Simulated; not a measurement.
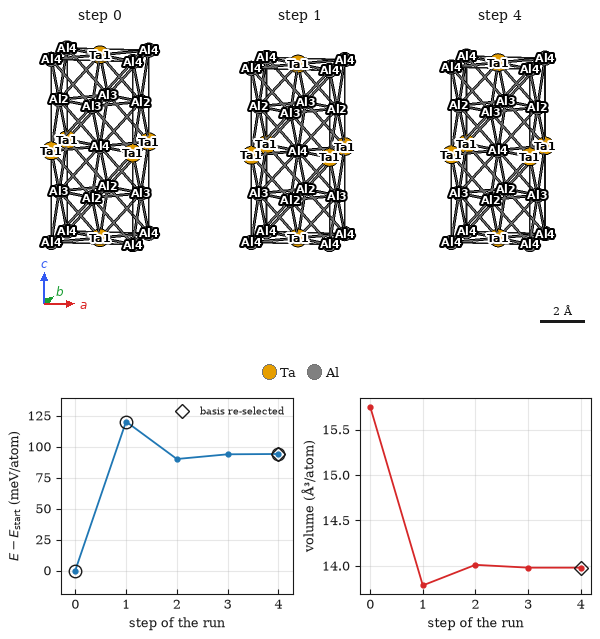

Frames of a relaxation of crystalline TaAl3 (set up in I4/mmm), marked on the history of the run. Style: ball-and-stick. Shown: the conventional cell (2 times the calculation's cell), slightly off an axis. Lengths and directions refer to the drawn axes.

The run lets cell and atoms move.

Computed with Kohn-Sham DFT of a periodic cell, r2SCAN, built-in PAW.

The input:
```yaml
crystal:
  lattice:
    - [-1.9206, 1.9206, 4.2701]
    - [1.9206, -1.9206, 4.2701]
    - [1.9206, 1.9206, -4.2701]
  atoms:
    - { symbol: Ta, position: [0.5, 0.5, 0.0] }
    - { symbol: Al, position: [0.25, 0.75, 0.5] }
    - { symbol: Al, position: [0.75, 0.25, 0.5] }
    - { symbol: Al, position: [0.0, 0.0, 0.0] }
hamiltonian:
  xc: r2scan
  pseudopotentials: { kind: paw }
kpoints:
  mp_grid: { grid: [10, 10, 10] }
scf:
  occupations: { method: fermi_dirac, width: 0.05 }
output:
  forces: true
  stress: true
  eigenvalues: true
  write_density: true
  write_potential: true
  elf: true
  volumetric_format: npy
relax:
  f_tol: 0.01
  max_steps: 40
  cell: { stress_tol: 0.05, p_target: 20.0 }
```

Run as
```bash
dft run input.yaml --threads 2 --pin off --max-ram 5632MiB --backend cpu --events-out ev --progress --plain --runs-dir out
```

What happens along the run?

After 3 accepted moves (4 points after the start) the energy has risen by 94.0 meV per atom. With the target pressure of 20 GPa, the enthalpy E + pV changes by −127 meV per atom. All forces vanish by symmetry, so only the cell relaxes. Pressure: −0.99 GPa at the start and 19.99 GPa at the end. At 1 point the geometry stayed and the basis and grid were re-selected for the new cell (energy shift of 0.2 meV per atom at most each time). No atom moves by more than 0.005 Å relative to the cell. The volume changes by −11.2 %, with a = b 3.841 → 3.697 Å (−3.8 %), c 8.540 → 8.184 Å (−4.2 %). Among the contacts that change: Al2–Al4 2.872 → 2.757 Å, Ta1–Al2 2.872 → 2.757 Å, Ta1–Al4 2.716 → 2.614 Å, Al2–Al3 2.716 → 2.614 Å. The space group stays I4/mmm (No. 139). Energy changes below include the shifts from bases selected anew. From step 0 to 1: volume −12.5 %, energy +120 meV per atom. From step 1 to 4: volume +1.4 %, energy −26.2 meV per atom.

```tsv
step	E − E(0), meV/atom	pressure, GPa	volume, Å³/atom	note
0	0.00	-0.99	15.751	
1	120.18	23.11	13.784	
2	89.98	19.51	14.011	
3	93.77	19.99	13.980	
4	94.02	19.99	13.980	same geometry, new basis
```

The r2SCAN cell relaxation behind this (4 atoms in its input) took 35 s of wall time on 2 threads of Arm Neoverse V2, with a peak memory of 0.71 GiB. The host was shared, so the time is rough. The program was a development build.
